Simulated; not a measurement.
# Geometry relaxation, with input and output: Al$_{8}$BP$_{8}$ (charge +1) (part 2 of 2)

Continued. System: Al$_{8}$BP$_{8}$ (defect cell, 17 atoms in the cell, total charge +1). Method: DFT PBE, scalar-relativistic, plane waves, PAW, no spin polarisation; cutoff 420 eV, 3×3×3 k-mesh, Gaussian smearing of 0.01 eV. The structure derives from a Materials Project entry. It belongs to a series of runs on one base structure; here: B interstitial, charge +1, atoms relaxed at the host's cell.

Output, continued
```
  k-point 2: bands = ["-6.4770", "-5.6812", "-5.6150", "-4.6447", "-4.5553", "-4.3166", "-4.2316", "-4.1595", "-0.5887", "-0.1977", "0.0192", "0.0710", "0.2379", "0.6359", "1.1401", "1.4870", "1.7123", "2.0204", "2.0447", "2.1843", "2.3648", "2.5072", "2.5109", "2.7283", "3.0187", "3.0964", "3.9768", "3.9869", "4.0644", "4.0907", "4.0918", "4.2555", "5.6588", "7.0850", "7.5226", "8.0824", "8.0919", "8.8750", "9.1128", "9.2104", "9.3383", "9.4115", "9.6848", "9.8707", "9.9361", "9.9495", "10.1421", "10.3556", "10.4580", "10.5980"]
  k-point 6: bands = ["-6.3514", "-5.4326", "-5.3960", "-4.8603", "-4.7566", "-4.6700", "-4.5223", "-4.1246", "-0.4736", "-0.3013", "0.1378", "0.3688", "0.4749", "0.4779", "1.3765", "1.4096", "1.5638", "1.8791", "2.0159", "2.3399", "2.6287", "2.8084", "2.8737", "2.9168", "3.4416", "3.4754", "3.5360", "3.6221", "3.7081", "3.9410", "4.0495", "4.1263", "6.2044", "6.9252", "7.5417", "8.1421", "8.4169", "8.5359", "8.6297", "8.7900", "8.9366", "9.0675", "9.4596", "9.5048", "9.7046", "9.8593", "9.8693", "10.2989", "10.3139", "10.4074"]
--- Relaxed structure (6 steps of the walk, 6 accepted, 0 SCFs on fresh bases) ---
  F+E_penalty+E_count = -10513.60308057 eV   max|allowed force component| = 1.854e-2 eV/Å
  atoms:
    - { symbol: Al, position: [-0.012975162628410893, 0.3263651905786271, 0.16318259528931361] }
    - { symbol: Al, position: [-0.012975162628410893, 0.8368174047106863, 0.16318259528931378] }
    - { symbol: Al, position: [-0.013831960564854475, 0.33333333333333326, 0.6666666666666667] }
    - { symbol: Al, position: [-0.012975162628410893, 0.8368174047106864, 0.6736348094213729] }
    - { symbol: Al, position: [0.5142107749082688, 0.6666666666666666, 0.3333333333333333] }
    - { symbol: Al, position: [0.5002061922728525, 0.17261547839056846, 0.3452309567811369] }
    - { symbol: Al, position: [0.5002061922728525, 0.6547690432188632, 0.8273845216094318] }
    - { symbol: Al, position: [0.5002061922728525, 0.17261547839056846, 0.8273845216094315] }
    - { symbol: P, position: [0.3605788110615687, 0.3166710881273208, 0.15833554406366035] }
    - { symbol: P, position: [0.3605788110615687, 0.8416644559363395, 0.1583355440636604] }
    - { symbol: P, position: [0.3584660594749736, 0.33333333333333326, 0.6666666666666667] }
    - { symbol: P, position: [0.3605788110615687, 0.8416644559363395, 0.6833289118726793] }
    - { symbol: P, position: [0.884340617751481, 0.6666666666666666, 0.3333333333333333] }
    - { symbol: P, position: [0.8670307136748586, 0.16760733176816067, 0.33521466353632134] }
    - { symbol: P, position: [0.8670307136748586, 0.6647853364636788, 0.8323926682318394] }
    - { symbol: P, position: [0.8670307136748586, 0.16760733176816067, 0.8323926682318394] }
    - { symbol: B, position: [0.2908642738875238, -6.16191483849848e-21, -5.005859968006027e-20] }
```

Trajectory as extended XYZ (Å, eV, eV/Å), 6 frames, from step=1 to step=6
```
17
Lattice="0.0000 0.0000 6.3808 3.8876 -6.7336 0.0000 3.8876 6.7336 0.0000" Properties=species:S:1:pos:R:3:forces:R:3 step=1 energy=-10513.51415
Al    1.8990   -1.0964   -0.0521    0.0599  -0.0346  -0.3779
Al    3.8876   -4.5408   -0.0521    0.0000   0.0691  -0.3779
Al    3.8876    2.2445   -0.0855    0.0000   0.0000   0.0035
Al    5.8763   -1.0964   -0.0521   -0.0599  -0.0346  -0.3779
Al    3.8876   -2.2445    3.2364    0.0000   0.0000   0.4190
Al    1.9707    1.1378    3.1716    0.4604   0.2658   0.1985
Al    5.8046    1.1378    3.1716   -0.4604   0.2658   0.1985
Al    3.8876    4.4580    3.1716    0.0000  -0.5317   0.1985
P     1.8812   -1.0861    2.3159   -0.1434   0.0828  -0.0478
P     3.8876   -4.5614    2.3159    0.0000  -0.1656  -0.0478
P     3.8876    2.2445    2.3048    0.0000   0.0000   0.0093
P     5.8941   -1.0861    2.3159    0.1434   0.0828  -0.0478
P     3.8876   -2.2445    5.6035    0.0000   0.0000   0.2681
P     1.9500    1.1258    5.5250   -0.0185  -0.0107   0.0678
P     5.8253    1.1258    5.5250    0.0185  -0.0107   0.0678
P     3.8876    4.4819    5.5250    0.0000   0.0213   0.0678
B     0.0000    0.0000    1.8650    0.0000   0.0000  -0.2220
17
Lattice="0.0000 0.0000 6.3808 3.8876 -6.7336 0.0000 3.8876 6.7336 0.0000" Properties=species:S:1:pos:R:3:forces:R:3 step=2 energy=-10513.59376
Al    1.8956   -1.0944   -0.0728    0.0360  -0.0208  -0.0357
Al    3.8876   -4.5447   -0.0728    0.0000   0.0415  -0.0357
Al    3.8876    2.2445   -0.0949    0.0000   0.0000   0.0224
Al    5.8797   -1.0944   -0.0728   -0.0360  -0.0208  -0.0357
Al    3.8876   -2.2445    3.2993    0.0000   0.0000   0.0505
Al    2.0012    1.1554    3.1814    0.0886   0.0511   0.0285
Al    5.7741    1.1554    3.1814   -0.0886   0.0511   0.0285
Al    3.8876    4.4228    3.1814    0.0000  -0.1023   0.0285
P     1.8698   -1.0796    2.3117   -0.0931   0.0538  -0.0212
P     3.8876   -4.5745    2.3117    0.0000  -0.1076  -0.0212
P     3.8876    2.2445    2.2834    0.0000   0.0000   0.0632
P     5.9054   -1.0796    2.3117    0.0931   0.0538  -0.0212
P     3.8876   -2.2445    5.6598    0.0000   0.0000  -0.0512
P     1.9533    1.1277    5.5283    0.0084   0.0048  -0.0137
P     5.8219    1.1277    5.5283   -0.0084   0.0048  -0.0137
P     3.8876    4.4781    5.5283    0.0000  -0.0097  -0.0137
B     0.0000    0.0000    1.8122    0.0000   0.0000   0.0420
17
Lattice="0.0000 0.0000 6.3808 3.8876 -6.7336 0.0000 3.8876 6.7336 0.0000" Properties=species:S:1:pos:R:3:forces:R:3 step=3 energy=-10513.59897
Al    1.8990   -1.0964   -0.0784    0.0150  -0.0087   0.0056
Al    3.8876   -4.5408   -0.0784    0.0000   0.0173   0.0056
Al    3.8876    2.2445   -0.0867    0.0000   0.0000   0.0063
Al    5.8762   -1.0964   -0.0784   -0.0150  -0.0087   0.0056
Al    3.8876   -2.2445    3.2933    0.0000   0.0000  -0.0138
Al    2.0081    1.1594    3.1870    0.0054   0.0031   0.0086
Al    5.7672    1.1594    3.1870   -0.0054   0.0031   0.0086
Al    3.8876    4.4148    3.1870    0.0000  -0.0062   0.0086
P     1.8621   -1.0751    2.3096   -0.0615   0.0355  -0.0315
P     3.8876   -4.5833    2.3096    0.0000  -0.0710  -0.0315
P     3.8876    2.2445    2.2904    0.0000   0.0000  -0.0042
P     5.9131   -1.0751    2.3096    0.0615   0.0355  -0.0315
P     3.8876   -2.2445    5.6490    0.0000   0.0000   0.0003
P     1.9558    1.1292    5.5309   -0.0066  -0.0038   0.0003
P     5.8195    1.1292    5.5309    0.0066  -0.0038   0.0003
P     3.8876    4.4752    5.5309    0.0000   0.0076   0.0003
B     0.0000    0.0000    1.8123    0.0000   0.0000   0.0625
17
Lattice="0.0000 0.0000 6.3808 3.8876 -6.7336 0.0000 3.8876 6.7336 0.0000" Properties=species:S:1:pos:R:3:forces:R:3 step=4 energy=-10513.60199
Al    1.9018   -1.0980   -0.0813    0.0106  -0.0061   0.0089
Al    3.8876   -4.5375   -0.0813    0.0000   0.0123   0.0089
Al    3.8876    2.2445   -0.0843    0.0000   0.0000  -0.0051
Al    5.8734   -1.0980   -0.0813   -0.0106  -0.0061   0.0089
Al    3.8876   -2.2445    3.2811    0.0000   0.0000  -0.0081
Al    2.0113    1.1612    3.1914   -0.0092  -0.0053   0.0007
Al    5.7639    1.1612    3.1914    0.0092  -0.0053   0.0007
Al    3.8876    4.4111    3.1914    0.0000   0.0107   0.0007
P     1.8514   -1.0689    2.3057   -0.0172   0.0099  -0.0256
P     3.8876   -4.5957    2.3057    0.0000  -0.0199  -0.0256
P     3.8876    2.2445    2.2915    0.0000   0.0000  -0.0056
P     5.9238   -1.0689    2.3057    0.0172   0.0099  -0.0256
P     3.8876   -2.2445    5.6392    0.0000   0.0000   0.0297
P     1.9556    1.1291    5.5337   -0.0025  -0.0014  -0.0033
P     5.8196    1.1291    5.5337    0.0025  -0.0014  -0.0033
P     3.8876    4.4754    5.5337    0.0000   0.0029  -0.0033
B     0.0000    0.0000    1.8293    0.0000   0.0000   0.0470
17
Lattice="0.0000 0.0000 6.3808 3.8876 -6.7336 0.0000 3.8876 6.7336 0.0000" Properties=species:S:1:pos:R:3:forces:R:3 step=5 energy=-10513.60308
Al    1.9032   -1.0988   -0.0828   -0.0039   0.0023  -0.0026
Al    3.8876   -4.5360   -0.0828    0.0000  -0.0045  -0.0026
Al    3.8876    2.2445   -0.0883    0.0000   0.0000  -0.0035
Al    5.8721   -1.0988   -0.0828    0.0039   0.0023  -0.0026
Al    3.8876   -2.2445    3.2811    0.0000   0.0000  -0.0053
Al    2.0132    1.1623    3.1917   -0.0122  -0.0070  -0.0152
Al    5.7621    1.1623    3.1917    0.0122  -0.0070  -0.0152
Al    3.8876    4.4089    3.1917    0.0000   0.0141  -0.0152
P     1.8466   -1.0662    2.3008   -0.0161   0.0093   0.0129
P     3.8876   -4.6012    2.3008    0.0000  -0.0186   0.0129
P     3.8876    2.2445    2.2873    0.0000   0.0000   0.0085
P     5.9286   -1.0662    2.3008    0.0161   0.0093   0.0129
P     3.8876   -2.2445    5.6428    0.0000   0.0000   0.0026
P     1.9548    1.1286    5.5324    0.0012   0.0007   0.0026
P     5.8205    1.1286    5.5324   -0.0012   0.0007   0.0026
P     3.8876    4.4764    5.5324    0.0000  -0.0014   0.0026
B     0.0000    0.0000    1.8560    0.0000   0.0000   0.0045
17
Lattice="0.0000 0.0000 6.3808 3.8876 -6.7336 0.0000 3.8876 6.7336 0.0000" Properties=species:S:1:pos:R:3:forces:R:3 step=6 energy=-10513.60308
Al    1.9032   -1.0988   -0.0828   -0.0039   0.0022  -0.0027
Al    3.8876   -4.5360   -0.0828    0.0000  -0.0045  -0.0027
Al    3.8876    2.2445   -0.0883    0.0000   0.0000  -0.0036
Al    5.8721   -1.0988   -0.0828    0.0039   0.0022  -0.0027
Al    3.8876   -2.2445    3.2811    0.0000   0.0000  -0.0053
Al    2.0132    1.1623    3.1917   -0.0122  -0.0070  -0.0151
Al    5.7621    1.1623    3.1917    0.0122  -0.0070  -0.0151
Al    3.8876    4.4089    3.1917    0.0000   0.0141  -0.0151
P     1.8466   -1.0662    2.3008   -0.0161   0.0093   0.0130
P     3.8876   -4.6012    2.3008    0.0000  -0.0185   0.0130
P     3.8876    2.2445    2.2873    0.0000   0.0000   0.0085
P     5.9286   -1.0662    2.3008    0.0161   0.0093   0.0130
P     3.8876   -2.2445    5.6428    0.0000   0.0000   0.0026
P     1.9548    1.1286    5.5324    0.0013   0.0007   0.0025
P     5.8205    1.1286    5.5324   -0.0013   0.0007   0.0025
P     3.8876    4.4764    5.5324    0.0000  -0.0015   0.0025
B     0.0000    0.0000    1.8560    0.0000   0.0000   0.0046
```

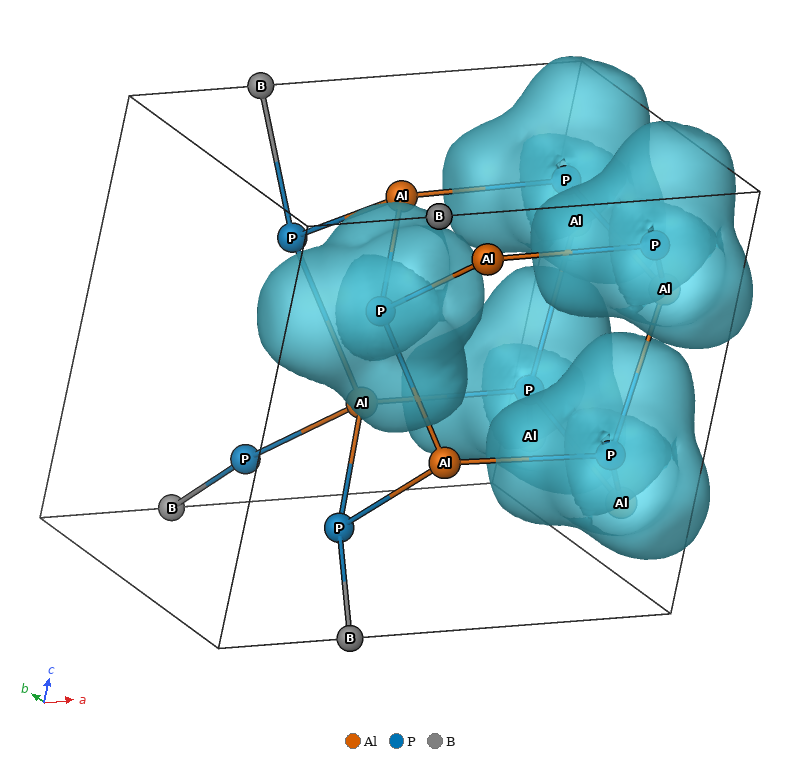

Figure 1. Isosurface of the electron localisation function at 0.7 (cyan), seen slightly off an axis. Only the valence region is drawn (cores and ρ < 0.01 e/Å³ removed). Sticks mark near contacts. The outline is the calculation cell. Values along some short contacts: Al–P (2.34 Å): the ELF peaks at about 0.95 between the atoms, as expected for localised, shared-pair bonding. The fields are those of the smooth PAW valence density.

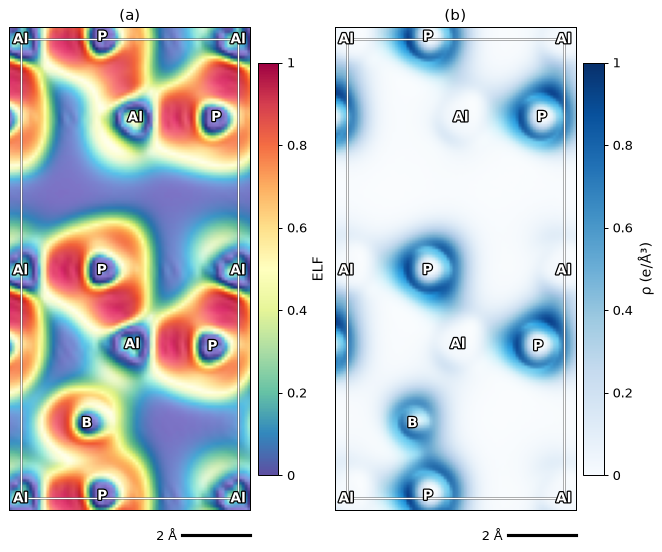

Figure 2. (a) ELF; (b) valence pseudo-density on the (011) plane of the calculation cell. The section cuts through Al, P and B sites. B–P (2.18 Å): ρ is about 0.55 e/Å³ halfway; the ELF peaks at about 0.80 between the atoms (localised, shared-pair bonding). Al–P (2.55 Å): the density is about 0.37 e/Å³ at the midpoint; the ELF peaks at about 0.90 between the atoms, which marks a covalent bond. Away from the nuclei the density in this plane falls to 0.01 e/Å³ at its lowest.

This output came from the following input.

Input
```yaml
crystal:
  lattice:
    - [0.0, 0.0, 6.3808424444]
    - [3.887622419, -6.7335595501, 0.0]
    - [3.8876224188, 6.7335595502, 0.0]
  atoms:
    - { symbol: Al, position: [-0.0081692247, 0.3256436599, 0.1628218299] }
    - { symbol: Al, position: [-0.0081692247, 0.8371781701, 0.1628218299] }
    - { symbol: Al, position: [-0.013400531, 0.3333333333, 0.6666666667] }
    - { symbol: Al, position: [-0.0081692247, 0.8371781701, 0.6743563401] }
    - { symbol: Al, position: [0.5072081274, 0.6666666667, 0.3333333333] }
    - { symbol: Al, position: [0.4970543029, 0.1689683568, 0.3379367136] }
    - { symbol: Al, position: [0.4970543029, 0.6620632864, 0.8310316432] }
    - { symbol: Al, position: [0.4970543029, 0.1689683568, 0.8310316432] }
    - { symbol: P, position: [0.3629526558, 0.3225918613, 0.1612959307] }
    - { symbol: P, position: [0.3629526558, 0.8387040693, 0.1612959307] }
    - { symbol: P, position: [0.3611998238, 0.3333333333, 0.6666666667] }
    - { symbol: P, position: [0.3629526558, 0.8387040693, 0.6774081387] }
    - { symbol: P, position: [0.8781748935, 0.6666666667, 0.3333333333] }
    - { symbol: P, position: [0.8658667307, 0.16719454, 0.33438908] }
    - { symbol: P, position: [0.8658667307, 0.66561092, 0.83280546] }
    - { symbol: P, position: [0.8658667307, 0.16719454, 0.83280546] }
    - { symbol: B, position: [0.2922757208, 0.0, 0.0] }
  host:
    lattice:
      - [3.8876224189, 0.0, 0.0]
      - [-1.9438112095, 3.3667797751, 0.0]
      - [0.0, 0.0, 6.3808424444]
    atoms:
      - { symbol: Al, position: [0.3333333333, 0.6666666667, 4.68392e-05] }
      - { symbol: Al, position: [0.6666666667, 0.3333333333, 0.5000468392] }
      - { symbol: P, position: [0.3333333333, 0.6666666667, 0.3749531608] }
      - { symbol: P, position: [0.6666666667, 0.3333333333, 0.8749531608] }
total_charge: 1
basis:
  ecutwfc: 420
  xc_grid: 2
kpoints:
  mp_grid: { grid: [3, 3, 3], shift: [0.0, 0.0, 0.0] }
hamiltonian:
  xc: pbe
scf:
  occupations: { method: gaussian, width: 0.01 }
output:
  forces: true
  stress: false
  eigenvalues: true
  charged_corrections:
    defect_position: [0.17857143, 0.0, 0.0]
    epsilon: [[10.2174, 0.0, 0.0], [0.0, 10.2174, 0.0], [0.0, 0.0, 10.9919]]
  write_density: true
  write_potential: true
  elf: true
  volumetric_format: npy
relax:
  adjacent_minimum: "off"
  f_tol: 0.025
  max_steps: 45
```

Command:
```bash
dft run input.yaml --threads 4 --pin off --max-ram 8192MiB --backend cpu --events-out ev --progress --plain --runs-dir out
```

Results in brief

| quantity | value |
| --- | --- |
| outcome | converged |
| electrons treated | 66 |
| free energy | −10513.6031 eV |
| Fermi energy | 6.253 eV |
| gap on the k-point mesh | 0.10 eV |
| final volume | 334.07 Å³ |
| largest force (length of the vector) at the end | 0.023 eV/Å |
| hardware | 4 threads of Arm Neoverse V1, 24 GiB of memory available, shared host |
| wall time | 24 s (CPU time 94 s) |
| peak memory | 0.71 GiB |
